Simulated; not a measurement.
# Single-point calculation, with input and output: WO$_{2}$ (part 1 of 2)

The run: single-point calculation of WO$_{2}$ (slab, 15 atoms in the cell). Method and program: DFT PBE, scalar-relativistic, plane waves, PAW, no spin polarisation.

The structure derives from a Materials Project entry. It belongs to a series of runs on one base structure; here: repeats removed: 1. Figures and captions count atoms from 1; the log counts them from 0 in places.

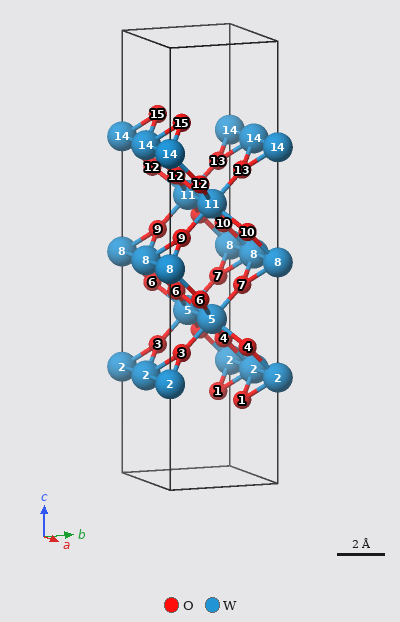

**Figure 1.** The structure as given in the input (ball-and-stick view of the 2 × 1 repeat of the cell, with the vacuum cut short, seen slightly off an axis; atoms are numbered from 1 in the order of the input). An atom can appear more than once, as a periodic image.

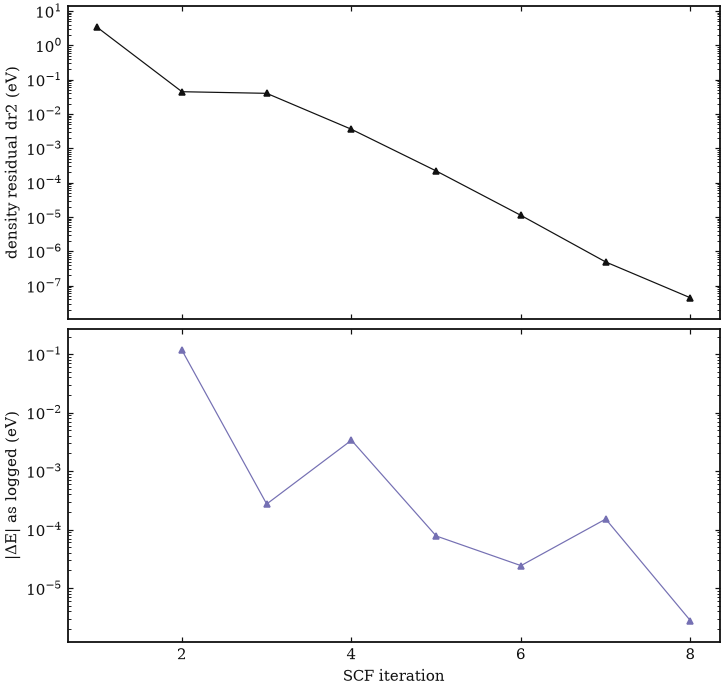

**Figure 2.** Convergence of the self-consistent field: density residual dr2 and size of the energy change against the SCF iteration. The residual falls at every step.

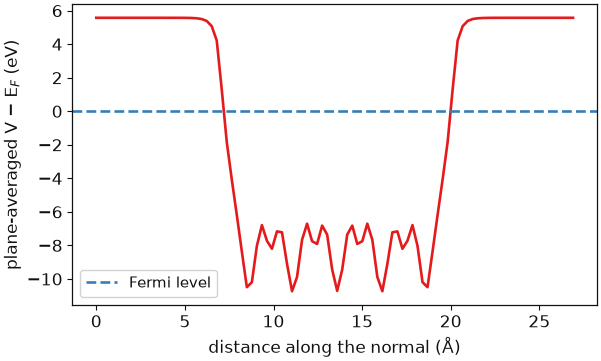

**Figure 3.** Plane average of the electrostatic potential energy of an electron across the cell, from the Fermi level. The vacuum level lies 5.57 eV above the Fermi level.

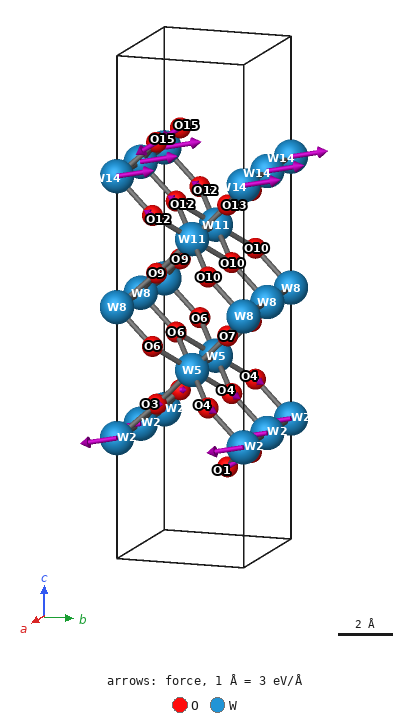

**Figure 4.** Forces on the atoms as pink arrows (ball-and-stick view of the 2 × 1 repeat of the cell, with the vacuum cut short, seen slightly off an axis; atoms are numbered from 1 in the order of the input); the smallest are left out. The largest act on W2, W14 (4.51 eV/Å); O1, O15 (2.99 eV/Å). The geometry is not a stationary point of this energy.

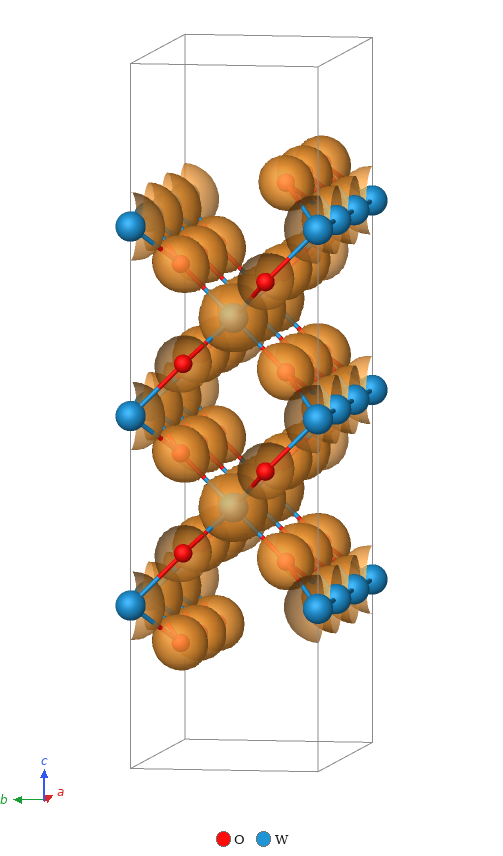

**Figure 5.** Isosurface of the valence pseudo-density at 1 e/Å³ (orange), seen at an oblique angle. Sticks mark near contacts. At this value the density breaks into separate islands; it holds about 70 % of the electrons treated as valence (semicore included). It is pinched off along the W–O (1.98 Å), W–W (2.70 Å) and W–O (2.06 Å) contacts. On the grid the lowest density along these lines, outside the cores, is 0.86 e/Å³ (W–O, 1.98 Å), 0.44 e/Å³ (W–W, 2.70 Å) and 0.72 e/Å³ (W–O, 2.06 Å). In a PAW calculation such maps are meaningful between the atoms, not at the nuclei.

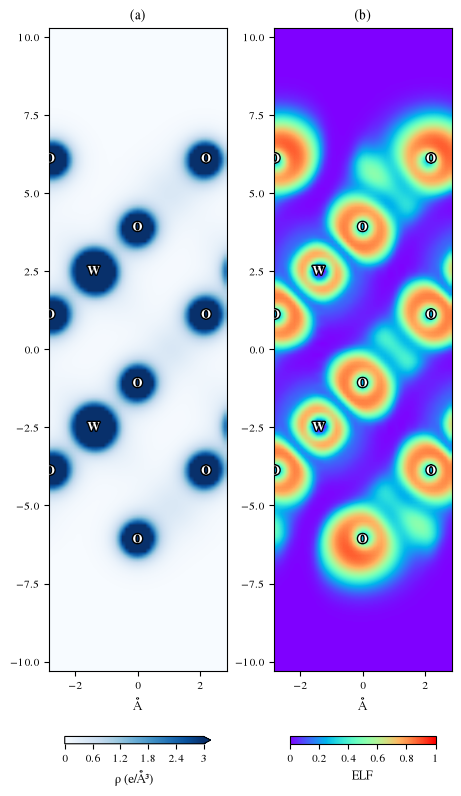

**Figure 6.** (a) valence pseudo-density; (b) ELF on the (100) plane of the calculation cell, a cut from vacuum to vacuum. The section cuts through O and W sites. W–O (1.98 Å): ρ is about 0.88 e/Å³ halfway; the ELF peaks at about 0.85 in the valence shell of O, 0.6 Å from its nucleus, and drops to about 0.20 between the two atoms (no shared pair; the contact is polar). The density dies away to nearly zero in the vacuum. The strong features right at W lie inside the PAW spheres (semicore, d or f shells) and say nothing about bonding.

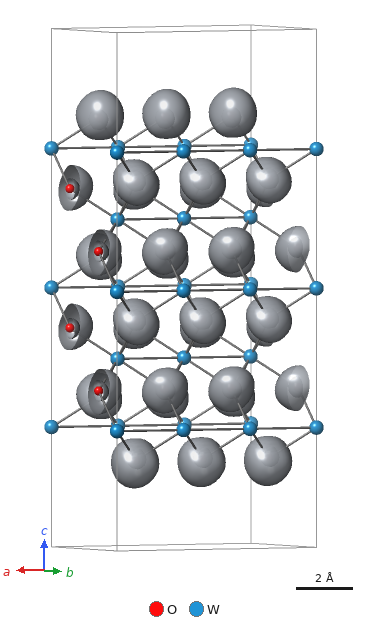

**Figure 7.** Isosurface of the electron localisation function at 0.7 (grey), seen at an oblique angle. Core shells and regions of very low density are left out. Sticks mark near contacts. Profiles from the grid: W–O (1.98 Å): the ELF peaks at about 0.85 in the valence shell of O, 0.6 Å from its nucleus, and drops to about 0.20 between the two atoms (no shared pair; the contact is polar). W–W (2.70 Å): the ELF is about 0.35 at the midpoint; no shared electron pair.

The input and output of the run follow.

Input file:
```yaml
crystal:
  lattice:
    - [2.6999420881, 0.0, 0.0]
    - [-1.791e-07, 4.9968060678, 0.0]
    - [0.0, 0.0, 27.1873677646]
  atoms:
    - { symbol: O, position: [0.500000144, 0.7804856954, 0.2758634107] }
    - { symbol: W, position: [0.0, 0.0, 0.3162131119] }
    - { symbol: O, position: [0.499999856, 0.2195143046, 0.3565628131] }
    - { symbol: O, position: [0.999999856, 0.7195143046, 0.3677568548] }
    - { symbol: W, position: [0.5, 0.5, 0.408106556] }
    - { symbol: O, position: [1.44e-07, 0.2804856954, 0.4484562571] }
    - { symbol: O, position: [0.500000144, 0.7804856954, 0.4596502988] }
    - { symbol: W, position: [0.0, 0.0, 0.5] }
    - { symbol: O, position: [0.499999856, 0.2195143046, 0.5403497012] }
    - { symbol: O, position: [0.999999856, 0.7195143046, 0.5515437429] }
    - { symbol: W, position: [0.5, 0.5, 0.591893444] }
    - { symbol: O, position: [1.44e-07, 0.2804856954, 0.6322431452] }
    - { symbol: O, position: [0.500000144, 0.7804856954, 0.6434371869] }
    - { symbol: W, position: [0.0, 0.0, 0.6837868881] }
    - { symbol: O, position: [0.499999856, 0.2195143046, 0.7241365893] }
basis:
  ecutwfc: 420
kpoints:
  mp_grid: { grid: [13, 7, 1] }
hamiltonian:
  xc: pbe
scf:
  occupations: { method: gaussian, width: 0.1 }
output:
  forces: true
  stress: true
  eigenvalues: true
  write_density: true
  write_potential: true
  elf: true
  volumetric_format: npy
efield:
  axis: 3
  dipole_correction: true
  ramp_width: 0.04
```

Launched with:
```bash
dft run input.yaml --threads 2 --pin off --max-ram 5120MiB --backend cpu --events-out ev --progress --plain --runs-dir out
```

Output:
```
Warning: the atoms were moved onto the symmetric positions of the space group found under crystal.symmetry.tolerance 1.0e-5 (fractional; no operation is sought that the atoms, as they stand in a round, miss by more than twice it, and no atom is moved by as much as it), and the run uses the moved positions. Before a round's move an operation carried an atom to 7.78e-7 Å from where it should land, the largest such distance. Atom 0 (counting from 0) moved farthest, by 3.89e-7 Å; the longest move in fractions of the cell, of whichever atom, is 0.01 of the tolerance, in 1 round. To run the atoms as typed, lower crystal.symmetry.tolerance until the operations that they miss are no longer found, or set crystal.symmetry.detect: false (a key that needs symmetry detection or time reversal refuses this as the deck is read). The positions used, in the order of the run's atom list: position: [0.5, 0.7804856954, 0.2758634107]; position: [0.0, 0.0, 0.3162131119]; position: [0.5, 0.2195143046, 0.3565628131]; position: [1.0, 0.7195143046, 0.3677568548]; position: [0.5, 0.5, 0.408106556]; position: [1.5103047435797404e-17, 0.2804856954, 0.4484562571]; position: [0.5, 0.7804856954, 0.4596502988]; position: [0.0, 0.0, 0.5]; position: [0.5, 0.2195143046, 0.5403497012]; position: [1.0, 0.7195143046, 0.5515437429]; position: [0.5, 0.5, 0.591893444]; position: [1.5103047435797404e-17, 0.2804856954, 0.6322431452]; position: [0.5, 0.7804856954, 0.6434371869]; position: [0.0, 0.0, 0.6837868881]; position: [0.5, 0.2195143046, 0.7241365893]; The lattice was moved too: crystal.lattice misses the space group found at crystal.symmetry.tolerance 1.0e-5 in a digit that the deck types, which is why this is a warning: making the lattice exact moves one of its numbers by a whole unit of that number's last typed decimal, or more. The operation that it misses by the most changes a squared length by the fraction 7.17e-8. The run uses the lattice that is a stretch of the typed one, with no rotation, onto the one that keeps every operation to a double's rounding (on a very oblique basis the stretch itself rounds by more); the deck's lattice vector that moved farthest moved by 8.96e-8 Å. To run the lattice as typed, set crystal.symmetry.tolerance under 7.16e-8, the least fraction by which an operation that the lattice misses changes a squared length (the same key also sets how far an atom may lie from its image, so lowering it can lose operations that the atoms keep only within it), or set crystal.symmetry.detect: false, as for the atoms. crystal.lattice made exact, in Å and degrees: [[2.6999420880999994, 4.8386871675371235e-8, 0.0], [-8.954999999999999e-8, 4.996806067800002, 0.0], [0.0, 0.0, 27.1873677646]]. Pasted over the deck's crystal.lattice, beside positions in fractional coordinates, it runs the same cell (given as lengths and angles, that cell in the form's own orientation, a rigid turn of the misfit's size from the one run here, for which a checkpoint.post_process_only pass over this run's state can be refused: where this run relaxes nothing, give such a pass this deck's own crystal.lattice, as typed; behind a relaxation, as crystal.lattice, the state's own cell, identity.cell in its checkpoint.json), and a matrix so pasted ends this notice, except on a very skew basis of the lattice, where the rounding of the pasted numbers themselves can read as a misfit: the cell is then moved again, and that move is told again. The lattice as run is in this notice's lattice.as_run_ang field (Run.prep()["deck_notices"] in Python, the deck_notice line of an events file, deck_notices of dft run --dry-run=json, or deck_notices in record.json in the deck's checkpoint.write directory).
Engine: dft, x86_64-unknown-linux-gnu
Pseudopotentials: kind: paw
Pseudopotential: O, paw, valence charge 6, recommended cutoff 420 eV (normal), O.paw
Pseudopotential: W, paw, valence charge 14, recommended cutoff 420 eV (normal), W.paw
Functional definition: PBE
  parameter kappa = 0.804
  parameter beta = 0.06672455060314922
  exchange = pbe_x(kappa = kappa, mu = beta*pi^2/3)
  correlation = pbe_c(beta = beta)
Crystal: 15 atoms, lattice volume = 366.787 Å³
Basis set: ecut = 420 eV, 7251 PW (Γ), exchange–correlation on 40×72×384 points (8 copies of the dense FFT grid, shifted against one another)
Bands: 80, of which v1, the nominal top of the filled ones, is band 65 counted from 1 (64 counted from 0)
Symmetry: 2 space group operations
k-points: 28 of 91 (time reversal used)
Non-local potential: O, projectors of the file, l = 0: 2, l = 1: 2, l = 2: 1
Non-local potential: W, projectors of the file, l = 0: 3, l = 1: 2, l = 2: 2, l = 3: 1
PAW form: soft (Blöchl's): semilocal exchange-correlation on the pseudo side does not see the compensation charge
PAW one-centre angular grid: O, 110 points (default); XC on 64 Gauss nodes
PAW one-centre angular grid: W, 590 points (default); XC on 64 Gauss nodes
Initial density: superposition of atomic densities (neutral atoms: chi_scale 0, normalization atom), corrected by the library's trained network
Initial wavefunctions: pseudopotential atomic-orbital guess
Functional: x = pbe(κ = 0.804, μ = 0.2195149727645171), c = pbe(β = 0.06672455060314922)
```

The PBE single point behind this (15 atoms in its input) took 28 s (wall time) on 2 threads of Intel Xeon 6975P-C (Granite Rapids), with a peak memory of 1 GiB. The host was shared, and the program was a development build.
